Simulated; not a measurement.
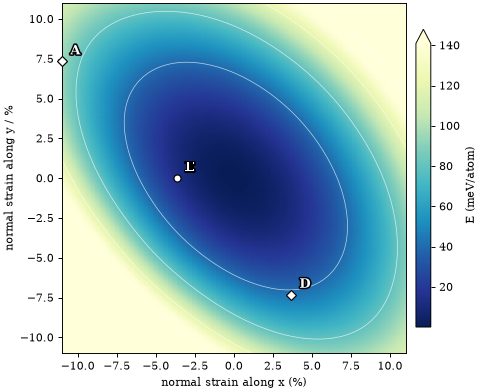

TiAl₃ (I4/mmm, No. 139; 4 atoms in the cell). The energy is mapped over two homogeneous strains (x along [1 0 0], y along [0 1 0], z along [0 0 1] of the conventional cell). Coordinates scanned: (1) normal strain along x; (2) normal strain along y. Nothing is relaxed (fractional coordinates fixed). Grid: 7 × 7 points; 28 points were computed and 21 follow by symmetry. Points are written as (first, second). Energies are in meV/atom, from the lowest grid point. Level of theory: DFT LDA, scalar-relativistic, plane waves, PAW. Settings: cutoff 520 eV, k-mesh 14×14×14, gaussian smearing 0.15 eV, no spin polarisation.

The picture shows a smooth colour map with a few white contour lines, one colour for all values above the top of the scale, lettered points. Between grid points the surface is interpolated.

Is D the lowest point of the computed grid?

Answer. No. D lies 43 meV/atom above the lowest grid point, which is at (0.0 %, 0.0 %).

Rank the lettered points by energy, lowest first.

Answer. E (14 meV/atom), D (43 meV/atom), A (95 meV/atom).

PAW datasets: the set soft_1.

The run behind this (4 atoms in its input) took 13 min on 2 threads of Arm Neoverse N1. The command was `dft run input.yaml --threads 2 --pin off --max-ram 4096MiB --backend cpu --events-out ev --progress --plain --runs-dir out`. The host was shared, so the time is rough. The program was a development build.
